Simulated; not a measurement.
System: SiC, space group P6_3mc (No. 186).

The given structure:
```
CELL_PARAMETERS angstrom
3.07600 0.00000 0.00000
-1.53800 2.66390 0.00000
0.00000 0.00000 5.04800
ATOMIC_POSITIONS crystal
Si 0.33333 0.66667 0.00000
Si 0.66667 0.33333 0.50000
C 0.33333 0.66667 0.38500
C 0.66667 0.33333 0.88500
```

One of the inputs:
```
crystal:
  lattice:
    - [3.0862175446, 0.0, 0.0]
    - [-1.5431087723, 2.6727427953, 0.0]
    - [0.0, 0.0, 5.0647708873]
  atoms:
    - { symbol: Si, position: [0.3333333333, 0.6666666667, 0.0] }
    - { symbol: Si, position: [0.6666666667, 0.3333333333, 0.5] }
    - { symbol: C, position: [0.3333333333, 0.6666666667, 0.385] }
    - { symbol: C, position: [0.6666666667, 0.3333333333, 0.885] }
kpoints:
  mp_grid: { grid: [15, 15, 8] }
  band_path:
    path:
      - [0.0, 0.0, 0.0]
      - [0.5, 0.0, 0.0]
      - [0.3333333333, 0.3333333333, 0.0]
      - [0.0, 0.0, 0.0]
      - [0.0, 0.0, 0.5]
      - [0.5, 0.0, 0.5]
      - [0.3333333333, 0.3333333333, 0.5]
      - [0.0, 0.0, 0.5]
      - [0.5, 0.0, 0.5]
    npoints: 5
scf:
  occupations: { method: fermi_dirac, width: 0.08 }
hamiltonian:
  xc: pbe
  pseudopotentials: { kind: all_electron, lapw: { basis_error: 0.001 } }
output:
  forces: true
  stress: true
  eigenvalues: true
```

Run as:
```bash
dft run input.yaml --threads 1 --pin off --max-ram 4096MiB --backend cpu --events-out ev --progress --plain --runs-dir out
```

Computed with an electronic-structure code: periodic Kohn-Sham DFT of a crystal at fixed atoms, scaled to the stated factor times the given cell; pressure positive in compression, energy less spherical unpolarised free atoms. Level: PBE.

method all-electron LAPW; relativity scalar; k mesh 15×15×8; occupations Fermi–Dirac; smearing width 0.08 eV; basis error target 1 (meV/atom); nucleus Gaussian.

V(given) is 10.34 Å³/atom.

What does the calculation give for the energy less free atoms and pressure against V/V(given)? The V/V(given) takes the values 0.94, 0.98, 1.01, 1.04.

The energy less free atoms is −7.4669 eV/atom at V/V(given) 0.94 and −7.5090 eV/atom at 1.04; the lowest computed point is at V/V(given) 1.01 (−7.5121 eV/atom), and no other minimum shows. The pressure falls from 19.5 GPa at V/V(given) 0.94 to −4.5 GPa at 1.04, and changes sign near 1.02.

```tsv
V/V(given)	energy less free atoms (eV/atom)	pressure (GPa)
0.94	-7.4669	19.5
0.98	-7.5026	8.5
1.01	-7.5121	1.5
1.04	-7.5090	-4.5
```

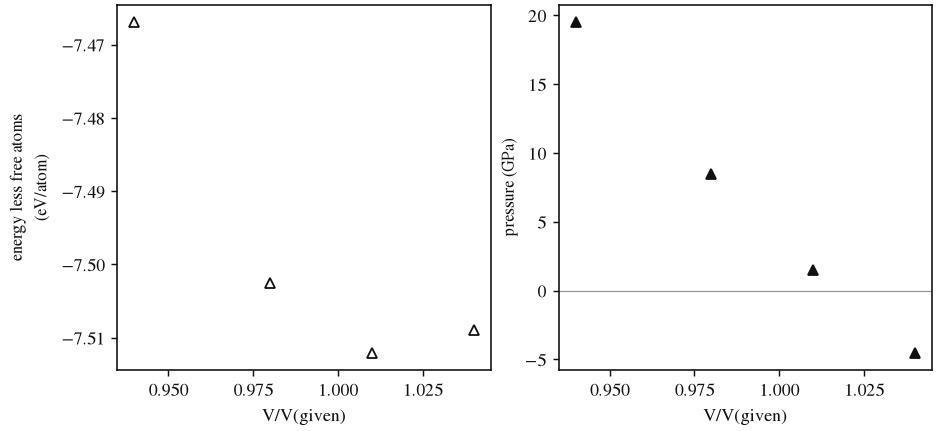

Caveats: the atomic fractions, and in a volume scan the shape, are frozen while scaling, which makes layered, chain and framework solids too stiff.

Cost: 4 timed runs behind this (inputs of 4 atoms) needed 54 to 66 s of wall time each, on one thread of Intel Xeon Platinum 8488C (Sapphire Rapids). The hosts were shared, and the program was a development build.
